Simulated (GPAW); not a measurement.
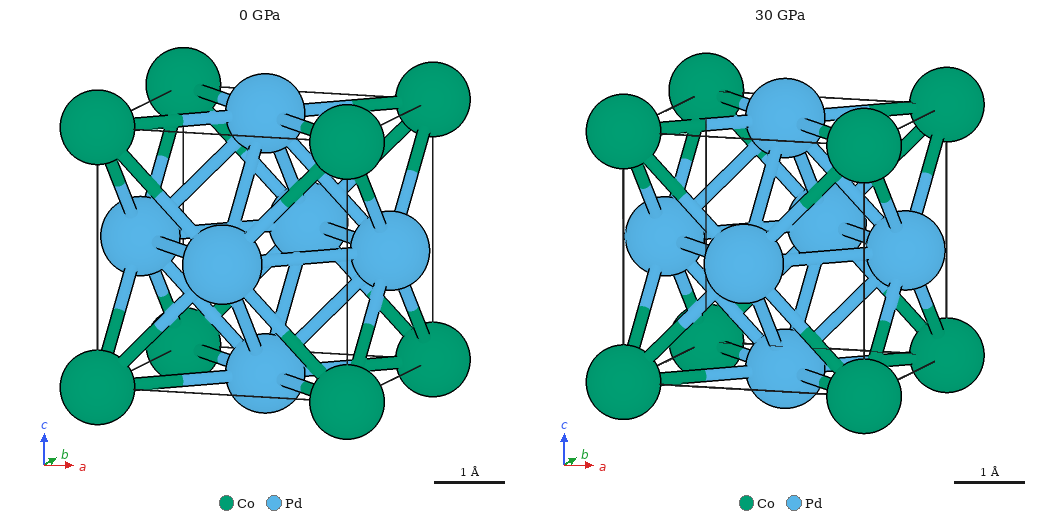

CoPd₃, Cu₃Au (L1₂) type, space group Pm-3m (No. 221), relaxed (cell and atoms) under a series of hydrostatic pressures; the conventional cell is drawn at the lowest and the highest, to one scale (sticks follow a distance rule). The start was a structure listed in the Materials Project. It needn't be the stable form of this composition.

Alike in all runs: GPAW 26.7.0; functional PBEsol; potentials PAW data sets generated in the run's folder for this functional; cutoff 600 eV; k mesh 5 × 5 × 5 on the run's cell of 4 atoms; occupations fermi-dirac, width 0.05 eV; collinear spin, ferromagnetic start; no spin-orbit coupling.

| pressure (GPa) | volume (Å³/atom) | a (Å) | moment (μB/atom) |
| --- | --- | --- | --- |
| 0.0 | 13.742 | 3.802 | 0.75 |
| 2.0 | 13.613 | 3.790 | 0.74 |
| 4.9 | 13.432 | 3.773 | 0.73 |
| 9.8 | 13.163 | 3.748 | 0.71 |
| 20.0 | ? | ? | ? |
| 30.0 | 12.307 | 3.665 | 0.67 |

What equation of state do the given rows imply, and what volume does it predict for the missing row?

Answer. The fit gives V0 = 13.74 Å³/atom, B0 = 203 GPa and B0′ = 5.3, which puts the volume at 20.0 GPa at 12.69 Å³/atom. The run gave volume 12.688 Å³/atom; a 3.702 Å; moment 0.69 μB/atom.

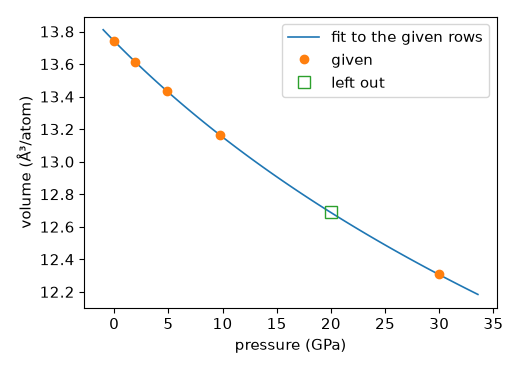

Volume against pressure, with the fit. The structure was kept in its own symmetry, so a change to another phase within this range wouldn't be seen.

Caveat: each step starts from the last one's moments, so a moment once lost doesn't come back; later steps reuse the first step's grids.

Time and hardware: 6 timed runs behind this (PBEsol cell relaxation; inputs of 4 atoms) took 97 s to 2.1 min of wall time each (median 1.7 min), on one thread of AMD EPYC 9R45 (Zen 5). The hosts were shared with other jobs, which can slow a run.
